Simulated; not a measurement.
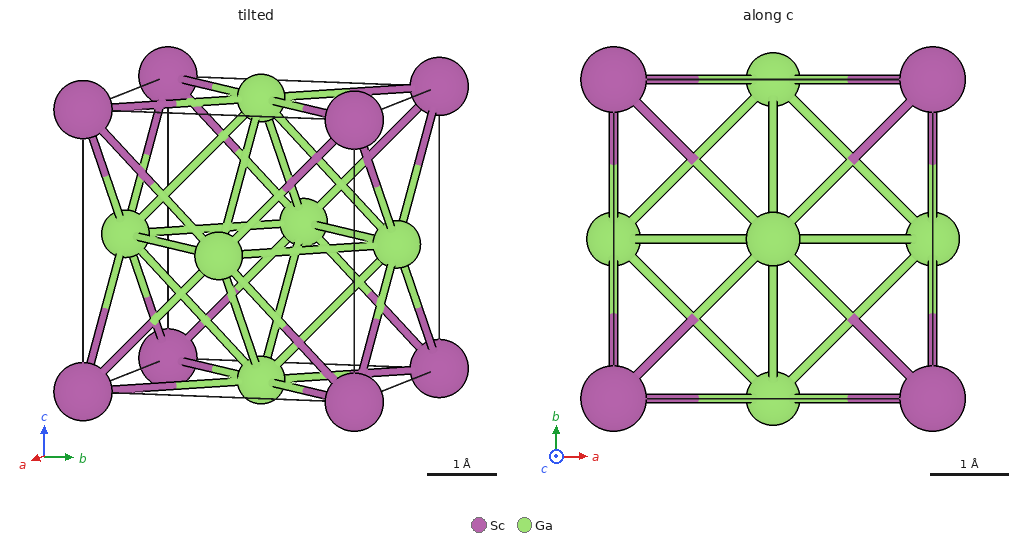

Crystal structure, ball-and-stick style, seen slightly off an axis and along the c axis. The conventional unit cell is drawn as a box. Cell: a = 4.12 Å, b = 4.12 Å, c = 4.12 Å, α = 90.00°, β = 90.00°, γ = 90.00°.

It derives from a structure as deposited in the Crystallography Open Database. Earlier steps of the study may have refined or changed the cell and positions. It was run through an electronic-structure code as a DFT input.

### What can be read from this drawing?

The stoichiometry is ScGa$_{3}$. The atoms follow space group Pm-3m (No. 221); the Bravais lattice is primitive cubic. This arrangement goes by the name Cu₃Au (L1₂) type. Atoms per cell: 4 (1 Sc, 3 Ga). Sc sits among twelve Ga in a cuboctahedral arrangement at about 2.9 Å. Each Ga atom is coordinated by eight Ga and four Sc in a cuboctahedral arrangement (about 2.9 Å to Ga, 2.9 Å to Sc). The bonds build a three-dimensional framework.

Setup: unnamed code, DFT PBE, scalar-relativistic, plane waves, PAW; 420 eV cutoff, a 10×10×10 k-point grid, Gaussian smearing of 0.1 eV, no spin polarisation.

### What is the band gap, if any?

No gap: in this calculation bands cross the Fermi level.

### Give the Bader charge of each element.

Sc +1.31 e; Ga -0.44 e.

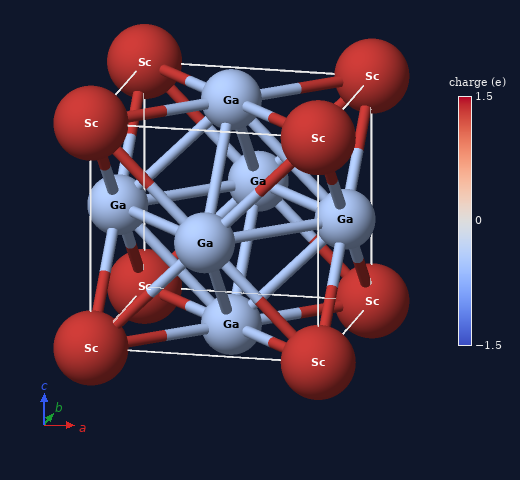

The atoms coloured by those charges. The run's cell of 4 atoms is drawn.

### Is this an equilibrium geometry for the method given?

Yes. All forces vanish to within 0.01 eV/Å. The pressure is 0.0 GPa, close to zero.

The PBE single point behind this (4 atoms in its input) took 26 s on one thread of Intel Xeon Platinum 8375C (Ice Lake), with a peak memory of 0.51 GiB. Launch command: `dft run input.yaml --threads 1 --pin off --max-ram 2560MiB --backend cpu --events-out ev --progress --plain --runs-dir out`. The host was shared with other jobs. The program was a development build.
